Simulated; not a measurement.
**Geometry relaxation, with input and output: C$_{9}$H (part 3 of 3)**

Continued. System: C$_{9}$H (slab, 10 atoms in the cell). Method: DFT PBE+D3(BJ), scalar-relativistic, plane waves, PAW, no spin polarisation; cutoff 420 eV, 12×12×1 k-mesh, Gaussian smearing of 0.1 eV. The structure derives from a Materials Project entry. The input holds or restrains some coordinates. It belongs to a series of runs on one base structure; here: CH put at a top C site.

Geometry of the input (Å; fractional positions):
```
2.4655  0.0000  0.0000
-1.2328  2.1341  0.0000
0.0000  0.0000  30.2985
C  0.0833  0.1666  0.2805
C  0.4167  0.8334  0.2805
C  0.5833  0.1666  0.3927
C  0.9167  0.8334  0.3927
C  0.0833  0.1666  0.5049
C  0.4167  0.8334  0.5049
C  0.5833  0.1666  0.6171
C  0.9167  0.8334  0.6171
C  0.5833  0.1666  0.6673
H  0.5833  0.1666  0.7036
```

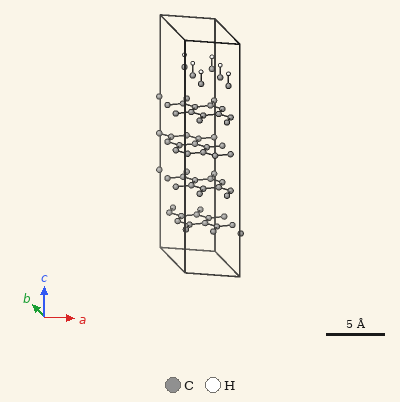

**Figure 1.** The geometry at step 20 of the log (ball-and-stick view of the 2 × 3 repeat of the cell, with the vacuum cut short, seen slightly off an axis).

## Key numbers

```json
{"quantity": "outcome", "value": "converged under the restraints of the input"}
{"quantity": "electrons treated", "value": "37"}
{"quantity": "free energy", "value": "−2271.2307 eV"}
{"quantity": "work function, top face", "value": "4.13 eV"}
{"quantity": "work function, bottom face", "value": "4.29 eV"}
{"quantity": "Fermi energy", "value": "1.241 eV"}
{"quantity": "gap on the k-point mesh", "value": "none (metallic)"}
{"quantity": "final volume", "value": "159.43 Å³"}
{"quantity": "work function (upper face)", "value": "4.13 eV"}
{"quantity": "largest force (length of the vector) at the end, held atoms and coordinates included", "value": "0.018 eV/Å"}
{"quantity": "hardware", "value": "2 threads of Intel Xeon @ 2.50GHz (Skylake/Cascade Lake), 32 GiB of memory available, shared host"}
{"quantity": "wall time", "value": "4.1 min (CPU time 8.1 min)"}
{"quantity": "peak memory", "value": "0.62 GiB"}
```

## Notes

The electronic state found may not be the lowest one. Notes on the run: the exchange-correlation potential is rough where the density is thin.
